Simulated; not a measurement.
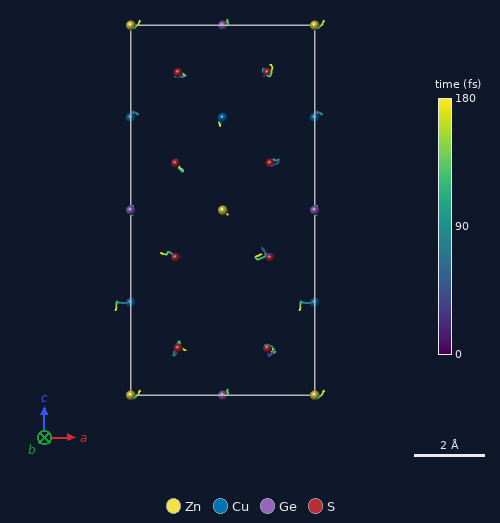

A Born-Oppenheimer molecular dynamics run of ZnCu$_{2}$GeS$_{4}$ with a Cu vacancy (15 atoms in the cell), 180 fs long. Lines trace each atom's path, coloured by time; spheres stand at the starting positions. Seen along the b axis in the simulation cell.

All numbers below come from DFT PBE, scalar-relativistic, plane waves, PAW. Settings: plane-wave cutoff 420 eV; k-point mesh 2 × 2 × 1; Fermi-Dirac smearing 0.002 eV; low-accuracy preset; Langevin thermostat (NVT); set temperature 1200 K; time step 2 fs; friction 0.02 per fs.

**Describe the motion.**

In the second half of the run the atoms are, in the root-mean-square, this far from where they began (common drift taken out): Cu 0.38 Å, Zn 0.34 Å, S 0.26 Å, Ge 0.18 Å. The run lasts only 180 fs, too short to tell vibration from diffusion. Over the second half the temperature averages 1093 K (spread ±135 K). The potential energy in the second half lies on average 112 meV per atom above the first frame. The smearing is very narrow for so coarse a k-point mesh, which makes the forces of a metal noisy.

Limits of the set-up: the cell has an odd number of electrons but was run without spin polarisation; the k-point mesh may be coarse for a cell with partly filled bands; the program's low-accuracy preset was used; the periodic images lie only 5.3 Å apart, so the values are limited by the cell's size.

The run took 15 min on 1 thread of Arm Neoverse V1, with other jobs on the host, peak memory 0.71 GiB.
